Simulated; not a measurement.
# Geometry relaxation, with input and output: HfSiSe (part 2 of 2)

The same run, continued: HfSiSe (P4/nmm, 6 atoms in the cell); DFT PBEsol, scalar-relativistic, plane waves, PAW, no spin polarisation; cutoff 420 eV, 10×10×4 k-mesh, Gaussian smearing of 0.1 eV. The structure derives from an entry of the Crystallography Open Database. It belongs to a series of runs on one base structure; here: volume × 1.06, shape and atoms relaxed.

Geometry of the input (Å; fractional positions):
```
3.6245  0.0000  0.0000
0.0000  3.6245  0.0000
0.0000  0.0000  8.5214
Hf 0.0000  0.5000  0.2517
Hf 0.5000  0.0000  0.7483
Si 0.0000  0.0000  0.0000
Si 0.5000  0.5000  0.0000
Se 0.0000  0.5000  0.6245
Se 0.5000  0.0000  0.3755
```

### The program's output, continued
```
relax step   7: F+E_penalty+E_count = -43293.84602614 eV  Δ(F+E_penalty+E_count) = -4.282e-5 eV  max|allowed force component| = 7.726e-3 eV/Å  Δτ_max = 0.0023 Å  P = -3.453 GPa  Ω = 111.949 Å³  energy of the carried Pulay correction = +8.200e-17 eV  fix = [volume]  reactions: volume -3.453 GPa  (6 SCF iters, dr2 threshold 3.08e-8 eV, accepted)
Basis set: ecut = 420 eV, 2137 PW (Γ), exchange–correlation on 48×48×120 points (8 copies of the dense FFT grid, shifted against one another)
Initial wavefunctions: pseudopotential atomic-orbital guess (no wavefunctions were taken with the density)
iter 1 solved again at ethr=3.18e-7 eV; its pass at ethr=3.10e-3 eV (dr2=2.92e-4 eV) is discarded
SCF iter   1: F=—  HF=-43293.845818 eV  |F-HF|=—  |Δ(HF+E_count)|=         —  Δρ=3.80e-4  dr2=3.55e-6  ethr=3.18e-7  ⟨swp⟩=3.0  Hψ=20042  notcnv=0
preconditioner: auto → Resta (q_TF=auto, 2.640 Å⁻¹)  ε∞=5.9  [insulator: Δε(μ)=0.226 eV  Ē_g=11.913 eV  σ=0.100 eV  W_gap=0.88  n_scr=38 (ndim 8)  ℏωp=26.3 eV  f_vac=0.000  D(μ)=0.15/eV (n_scr^D=0)  ε∞_Penn≈5.9]
SCF iter   2: F=—  HF=-43293.846097 eV  |F-HF|=—  |Δ(HF+E_count)|=   2.79e-4  Δρ=1.92e-4  dr2=9.26e-7  ethr=3.85e-9  ⟨swp⟩=2.2  Hψ=5239  notcnv=0
SCF iter   3: F=—  HF=-43293.846164 eV  |F-HF|=—  |Δ(HF+E_count)|=   6.77e-5  Δρ=7.28e-6  dr2=1.76e-8  ethr=1.01e-9  ⟨swp⟩=2.0  Hψ=5082  notcnv=0
SCF iter   4: F=—  HF=-43293.846164 eV  |F-HF|=—  |Δ(HF+E_count)|=   1.55e-8  Δρ=7.62e-7  dr2=5.03e-10  ethr=1.91e-11  ⟨swp⟩=2.9  Hψ=6754  notcnv=0
iter 5 did not close the SCF: its close was put off for the readings that it lacked (scf_convergence_deferred on its scf_iter line)
SCF iter   5: F=-43293.846164 eV  HF=-43293.846164 eV  |F-HF|=4.37e-11  |Δ(HF+E_count)|=  1.89e-10  Δρ=2.84e-7  dr2=4.99e-11  ethr=1.00e-12  ⟨swp⟩=2.0  Hψ=5302  notcnv=0
SCF iter   6: F=-43293.846164 eV  HF=-43293.846164 eV  |F-HF|=7.28e-12  |Δ(HF+E_count)|=  5.09e-11  Δρ=8.02e-8  dr2=6.63e-12  ethr=1.00e-12  ⟨swp⟩=3.3  Hψ=12630  notcnv=0
SCF 8 converged in 6 iterations: F = -43293.846164 eV  dr2 = 6.63e-12
relax step   8: F+E_penalty+E_count = -43293.84616445 eV  Δ(F+E_penalty+E_count) = -1.383e-4 eV  max|allowed force component| = 7.623e-3 eV/Å  Δτ_max = 0.0000 Å  P = -3.452 GPa  Ω = 111.949 Å³  fix = [volume]  reactions: volume -3.452 GPa  stress off target by 1.58e-2 GPa on what of the cell is left free  SCF on the basis re-selected at this cell (its energy is not comparable with the rows above)  (6 SCF iters)
```

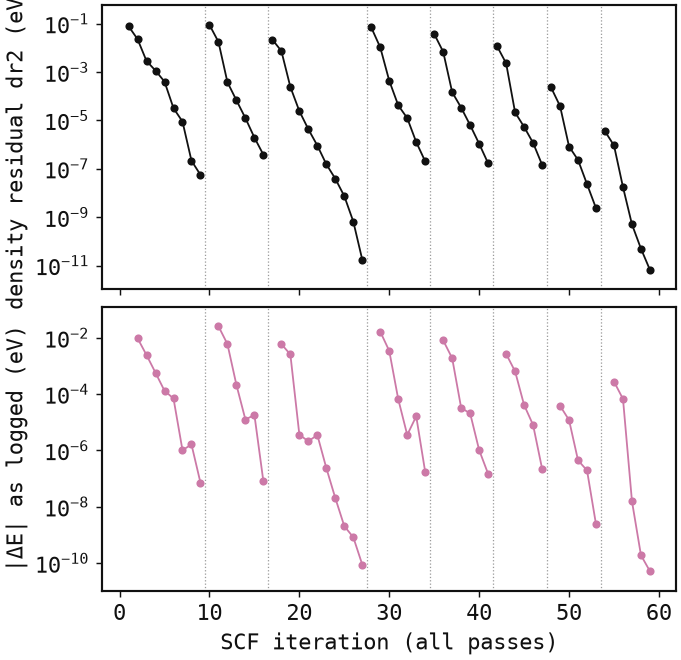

*Convergence of the self-consistent field: density residual dr2 and size of the energy change against the SCF iteration. The dotted lines part the SCF passes of the relaxation: geometry steps, rejected trials and re-solves on a re-selected basis.*

The 8 passes take 6 to 11 iterations each, 59 in all.

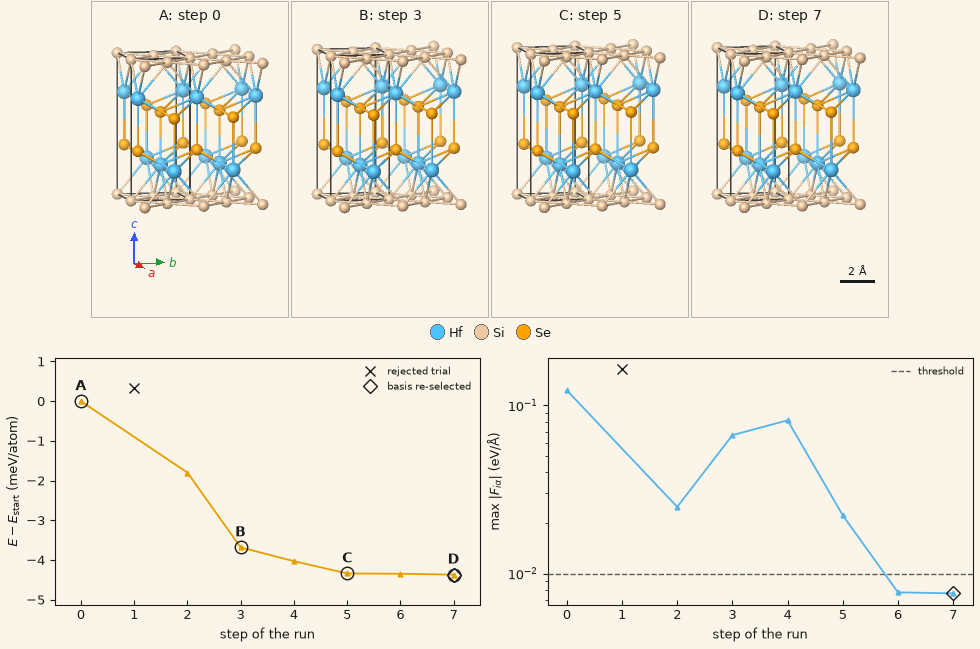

*Frames of the relaxation (ball-and-stick view of the cell of the calculation, repeated 2 × 2 × 1, seen slightly off an axis) above the curves, on which the letters mark them (the first geometry is step 0 here and step 1 in the log).*

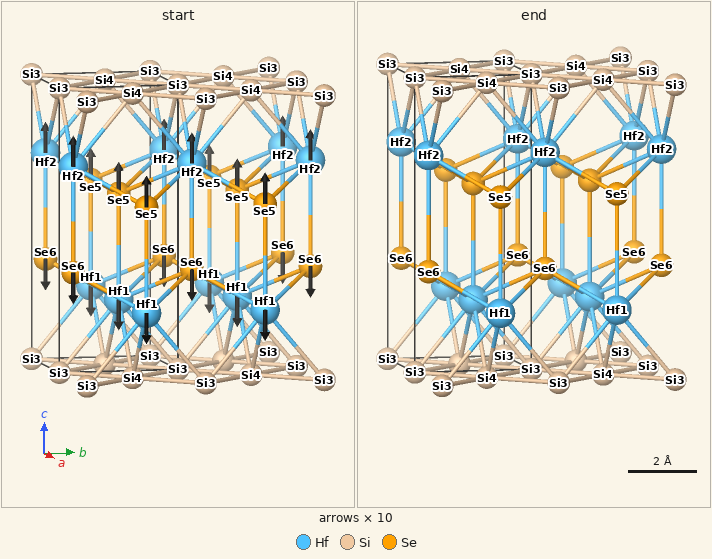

*Before (left) and after (right) the relaxation, at one scale (ball-and-stick view of the cell of the calculation, repeated 2 × 2 × 1, seen slightly off an axis). The black arrows give the displacements (without the part carried along by the change of the cell), magnified 10 times.*

The largest moves relative to the cell, 0.095 Å, are those of Se5 and Se6. By element the largest moves are Se 0.095 Å, Hf 0.093 Å. Si stays in place. The drawn cell changes at constant volume: a = b 3.625 → 3.560 Å (−1.8 %), c 8.521 → 8.832 Å (+3.6 %). Distances before and after: Hf1–Se5 3.176 → 3.480 Å, Si3–Si4 2.563 → 2.517 Å, Hf1–Si3 2.808 → 2.776 Å, Hf1–Se6 2.772 → 2.744 Å. Among the angles that change: Hf1–Se6–Hf1 135.3° → 133.1°. The space group stays P4/nmm (No. 129). After 6 geometry steps the energy has fallen by 4.3 meV per atom. Largest force component: 0.12 eV/Å at the start, 0.0076 eV/Å at the end. Pressure: −6.24 GPa at the start and −3.45 GPa at the end. The line search rejected the trial step at point 1 (counted from 0) and went back. A last SCF at the same geometry on a re-selected plane-wave basis shifts the energy by next to nothing (0.0 meV per atom). (Atoms are counted from 1 in the order of the input.)

```
basis re-selected at this cell: Δ(F+E_penalty+E_count) = -1.383e-4 eV, ΔP = +0.001 GPa vs the last step (what re-selecting the basis moved, of the pressure what is left beyond the Pulay correction that the steps carried, after the strain that the cell walked since its last selection, with what the two solves' SCF thresholds leave and, on support functions, any second-order correction that the steps lacked; it is no measure of the basis error at this ecutwfc). The dense FFT grid was sized anew with the basis: this SCF ran on 24×24×60 points, the steps before it on 25×25×60, so part of this shift can come from that change (see relax.cell in the input reference). This SCF's stress stands 1.58e-2 GPa from its target on what of the cell is left free (relax.cell.stress_tol is 1.00e-1 GPa) and its largest allowed force component is 7.62e-3 eV/Å (relax.f_tol is 1.00e-2 eV/Å): within both
SCF converged after 6 iterations
Free energy (F): -43293.846164 eV
Harris-Foulkes:  -43293.846164 eV  (|F-HF|=7.28e-12)
Internal energy: -43293.845414 eV  (E = F + TS)
E sigma→0 (E₀):  -43293.845789 eV
Entropy (-TS):   -0.000751 eV (-0.125 meV/atom)
Fermi energy:    14.855613 eV
--- Per-component energies (eV) ---
  E_band       = -723.591700
  E_kinetic    = 1168.153344
  E_local      = -17353.382496  (includes V_loc(G=0)·N_el)
  E_nonlocal   = -3612.399145
  E_hartree    = 8311.383522
  E_xc         = -914.482391
  E_vxc        = -826.198413  (∫ρ·V_xc dr)
  E_paw        = -18344.853165  (= ΣΔE_a)
  E_vpaw       = 3277.469195  (= ΣTr[D̂ρ^β])
  E_aug_tail   = -0.001246  (compensation charges beyond the density's cutoff)
  E_ewald      = -12552.846043
  E_core_change = 4.582205  (= ΣΔE_core)
  E_smearing   = -0.000751  (= −TS)
  E_closure    = -0.000000  (closes the sum)
  Σ components = -43293.846164   (vs F -43293.846164, Δ=0.00e0)
--- Forces (eV/Å), atoms counted from 1 ---
  atom   1  Hf     0.00000000     0.00000000     0.00762285
  atom   2  Hf     0.00000000     0.00000000    -0.00762285
  atom   3  Si     0.00000000     0.00000000    -0.00000000
  atom   4  Si     0.00000000     0.00000000    -0.00000000
  atom   5  Se     0.00000000     0.00000000     0.00657683
  atom   6  Se     0.00000000     0.00000000    -0.00657683
  max |Σ_I F_I| component: 2.17e-17 eV/Å
--- Stress (GPa, compression-positive) ---
       -3.460039      -0.000000       0.000000
       -0.000000      -3.460039       0.000000
        0.000000       0.000000      -3.436271
  P = ⅓ Tr σ = -3.4521 GPa (-34.521 kbar)
--- Band table (eV; the first three rows and the last of 63) ---
  k-point 0: bands = ["-47.6035", "-47.6034", "-33.2683", "-33.2676", "-33.2607", "-33.2603", "-33.2550", "-33.2550", "-33.2537", "-33.2537", "-33.2518", "-33.2513", "-16.3401", "-16.3272", "-16.2174", "-16.2174", "-16.2164", "-16.2164", "0.0606", "1.0192", "2.4078", "2.4078", "2.4078", "2.4084", "2.4084", "2.4110", "2.4130", "2.4198", "2.4203", "2.4206", "2.4206", "2.4223", "2.4223", "2.4250", "3.1190", "9.3561", "9.4423", "11.8171", "11.8275", "11.8275", "12.5377", "12.5377", "12.7870", "13.0160", "13.0160", "13.3171", "15.3927", "16.1515", "16.7503", "16.7503", "16.9994", "17.1559", "17.1891", "18.5567", "18.6919", "19.7627"]
  k-point 1: bands = ["-47.6035", "-47.6034", "-33.2683", "-33.2676", "-33.2607", "-33.2603", "-33.2550", "-33.2550", "-33.2537", "-33.2537", "-33.2519", "-33.2513", "-16.3387", "-16.3287", "-16.2173", "-16.2173", "-16.2166", "-16.2166", "0.0927", "0.9560", "2.4077", "2.4077", "2.4078", "2.4084", "2.4084", "2.4111", "2.4128", "2.4198", "2.4202", "2.4208", "2.4208", "2.4210", "2.4221", "2.4221", "3.1757", "8.6780", "10.4358", "11.8340", "11.8950", "11.8950", "12.3648", "12.3648", "12.7490", "12.8022", "13.1291", "13.1291", "15.4369", "16.2494", "16.7637", "16.7637", "17.0121", "17.0655", "17.1419", "18.1189", "19.6960", "19.6960"]
  k-point 2: bands = ["-47.6035", "-47.6034", "-33.2683", "-33.2676", "-33.2607", "-33.2603", "-33.2550", "-33.2550", "-33.2537", "-33.2537", "-33.2519", "-33.2513", "-16.3366", "-16.3307", "-16.2171", "-16.2171", "-16.2167", "-16.2167", "0.1291", "0.8900", "2.4077", "2.4077", "2.4079", "2.4085", "2.4085", "2.4112", "2.4127", "2.4176", "2.4198", "2.4202", "2.4211", "2.4211", "2.4218", "2.4218", "3.2307", "8.4140", "11.5751", "11.7256", "11.8520", "12.0468", "12.0468", "12.1393", "12.1393", "12.7104", "13.2106", "13.2106", "16.0255", "16.0452", "16.3548", "16.7775", "16.7775", "17.0284", "17.1243", "19.0745", "19.1434", "19.5413"]
  k-point 62: bands = ["-47.5950", "-47.5950", "-33.2685", "-33.2685", "-33.2581", "-33.2581", "-33.2556", "-33.2556", "-33.2539", "-33.2539", "-33.2507", "-33.2507", "-16.3500", "-16.3500", "-16.3486", "-16.3486", "-16.2945", "-16.2945", "1.5809", "1.5809", "2.4019", "2.4019", "2.4059", "2.4059", "2.4098", "2.4098", "2.4196", "2.4196", "2.4201", "2.4201", "2.4304", "2.4304", "2.4939", "2.4939", "7.6288", "7.6288", "8.7215", "8.7215", "9.2233", "9.2233", "10.5564", "10.5564", "11.6006", "11.6006", "12.7648", "12.7648", "15.4147", "15.4147", "18.7485", "18.7485", "18.8181", "18.8181", "18.8788", "18.8788", "20.1863", "20.1863"]
--- Relaxed structure (7 steps of the walk, 6 accepted, 1 SCFs on fresh bases) ---
  F+E_penalty+E_count = -43293.84616445 eV   max|allowed force component| = 7.623e-3 eV/Å   (the final SCF, on the basis selected at the relaxed cell)
  cell:  # Å, volume = 111.9490 Å³
    - [3.5602119012596956, 7.241979193740048e-35, 0.0]
    - [7.241979193740048e-35, 3.5602119012596956, 0.0]
    - [0.0, 0.0, 8.832195545665401]
  atoms:
    - { symbol: Hf, position: [-1.2583420185009128e-36, 0.5, 0.2411674035453978] }
    - { symbol: Hf, position: [0.5, 1.372933301972643e-37, 0.758832596454602] }
    - { symbol: Si, position: [-2.6983004108060787e-36, -7.026823986474163e-38, 4.5201958944178363e-35] }
    - { symbol: Si, position: [0.5, 0.5, 1.3560587683253508e-34] }
    - { symbol: Se, position: [3.9306972330492385e-36, 0.5, 0.6352234146182758] }
    - { symbol: Se, position: [0.5, 7.59978040383283e-37, 0.364776585381724] }
```

### Trajectory as extended XYZ (Å, eV, eV/Å), 8 frames, from step=1 to step=8
```
6
Lattice="3.6245 0.0000 0.0000 0.0000 3.6245 0.0000 0.0000 0.0000 8.5214" Properties=species:S:1:pos:R:3:forces:R:3 step=1 energy=-43293.81995 pressure_GPa=-6.24
Hf    0.0000    1.8123    2.1451    0.0000   0.0000  -0.1230
Hf    1.8123    0.0000    6.3764    0.0000   0.0000   0.1230
Si    0.0000    0.0000    0.0000    0.0000   0.0000   0.0000
Si    1.8123    1.8123    0.0000    0.0000   0.0000   0.0000
Se    0.0000    1.8123    5.3214    0.0000   0.0000   0.0972
Se    1.8123    0.0000    3.2001    0.0000   0.0000  -0.0972
6
Lattice="3.6185 0.0000 0.0000 0.0000 3.6185 0.0000 0.0000 0.0000 8.5499" Properties=species:S:1:pos:R:3:forces:R:3 step=2 energy=-43293.81790 pressure_GPa=-4.84 accepted=F
Hf    0.0000    1.8093    2.1048    0.0000   0.0000   0.1650
Hf    1.8093    0.0000    6.4451    0.0000   0.0000  -0.1650
Si    0.0000    0.0000    0.0000    0.0000   0.0000   0.0000
Si    1.8093    1.8093    0.0000    0.0000   0.0000   0.0000
Se    0.0000    1.8093    5.4084    0.0000   0.0000  -0.1538
Se    1.8093    0.0000    3.1416    0.0000   0.0000   0.1538
6
Lattice="3.6116 0.0000 0.0000 0.0000 3.6116 0.0000 0.0000 0.0000 8.5825" Properties=species:S:1:pos:R:3:forces:R:3 step=3 energy=-43293.83074 pressure_GPa=-5.48
Hf    0.0000    1.8058    2.1313    0.0000   0.0000  -0.0154
Hf    1.8058    0.0000    6.4512    0.0000   0.0000   0.0154
Si    0.0000    0.0000    0.0000    0.0000   0.0000   0.0000
Si    1.8058    1.8058    0.0000    0.0000   0.0000   0.0000
Se    0.0000    1.8058    5.3933    0.0000   0.0000   0.0249
Se    1.8058    0.0000    3.1892    0.0000   0.0000  -0.0249
6
Lattice="3.5814 0.0000 0.0000 0.0000 3.5814 0.0000 0.0000 0.0000 8.7281" Properties=species:S:1:pos:R:3:forces:R:3 step=4 energy=-43293.84204 pressure_GPa=-4.02
Hf    0.0000    1.7907    2.1209    0.0000   0.0000   0.0666
Hf    1.7907    0.0000    6.6072    0.0000   0.0000  -0.0666
Si    0.0000    0.0000    0.0000    0.0000   0.0000   0.0000
Si    1.7907    1.7907    0.0000    0.0000   0.0000   0.0000
Se    0.0000    1.7907    5.5342    0.0000   0.0000  -0.0328
Se    1.7907    0.0000    3.1939    0.0000   0.0000   0.0328
6
Lattice="3.5518 0.0000 0.0000 0.0000 3.5518 0.0000 0.0000 0.0000 8.8740" Properties=species:S:1:pos:R:3:forces:R:3 step=5 energy=-43293.84413 pressure_GPa=-2.77
Hf    0.0000    1.7759    2.1220    0.0000   0.0000   0.0816
Hf    1.7759    0.0000    6.7521    0.0000   0.0000  -0.0816
Si    0.0000    0.0000    0.0000    0.0000   0.0000   0.0000
Si    1.7759    1.7759    0.0000    0.0000   0.0000   0.0000
Se    0.0000    1.7759    5.6583    0.0000   0.0000  -0.0470
Se    1.7759    0.0000    3.2157    0.0000   0.0000   0.0470
6
Lattice="3.5586 0.0000 0.0000 0.0000 3.5586 0.0000 0.0000 0.0000 8.8400" Properties=species:S:1:pos:R:3:forces:R:3 step=6 energy=-43293.84598 pressure_GPa=-3.40
Hf    0.0000    1.7793    2.1318    0.0000   0.0000  -0.0222
Hf    1.7793    0.0000    6.7083    0.0000   0.0000   0.0222
Si    0.0000    0.0000    0.0000    0.0000   0.0000   0.0000
Si    1.7793    1.7793    0.0000    0.0000   0.0000   0.0000
Se    0.0000    1.7793    5.6177    0.0000   0.0000  -0.0089
Se    1.7793    0.0000    3.2223    0.0000   0.0000   0.0089
6
Lattice="3.5602 0.0000 0.0000 0.0000 3.5602 0.0000 0.0000 0.0000 8.8322" Properties=species:S:1:pos:R:3:forces:R:3 step=7 energy=-43293.84603 pressure_GPa=-3.45
Hf    0.0000    1.7801    2.1300    0.0000   0.0000   0.0077
Hf    1.7801    0.0000    6.7022    0.0000   0.0000  -0.0077
Si    0.0000    0.0000    0.0000    0.0000   0.0000   0.0000
Si    1.7801    1.7801    0.0000    0.0000   0.0000   0.0000
Se    0.0000    1.7801    5.6104    0.0000   0.0000   0.0065
Se    1.7801    0.0000    3.2218    0.0000   0.0000  -0.0065
6
Lattice="3.5602 0.0000 0.0000 0.0000 3.5602 0.0000 0.0000 0.0000 8.8322" Properties=species:S:1:pos:R:3:forces:R:3 step=8 energy=-43293.84616 pressure_GPa=-3.45
Hf    0.0000    1.7801    2.1300    0.0000   0.0000   0.0076
Hf    1.7801    0.0000    6.7022    0.0000   0.0000  -0.0076
Si    0.0000    0.0000    0.0000    0.0000   0.0000   0.0000
Si    1.7801    1.7801    0.0000    0.0000   0.0000   0.0000
Se    0.0000    1.7801    5.6104    0.0000   0.0000   0.0066
Se    1.7801    0.0000    3.2218    0.0000   0.0000  -0.0066
```

Timing: a run of the PBEsol fixed-volume relaxation behind this (6 atoms in its input) took 4.1 min of wall time on one thread of Arm Neoverse V1, with a peak memory of 0.59 GiB. Command: `dft run input.yaml --threads 1 --pin off --max-ram 2560MiB --backend cpu --events-out ev --progress --plain --runs-dir out`. The host was shared with other jobs. The program was a development build.
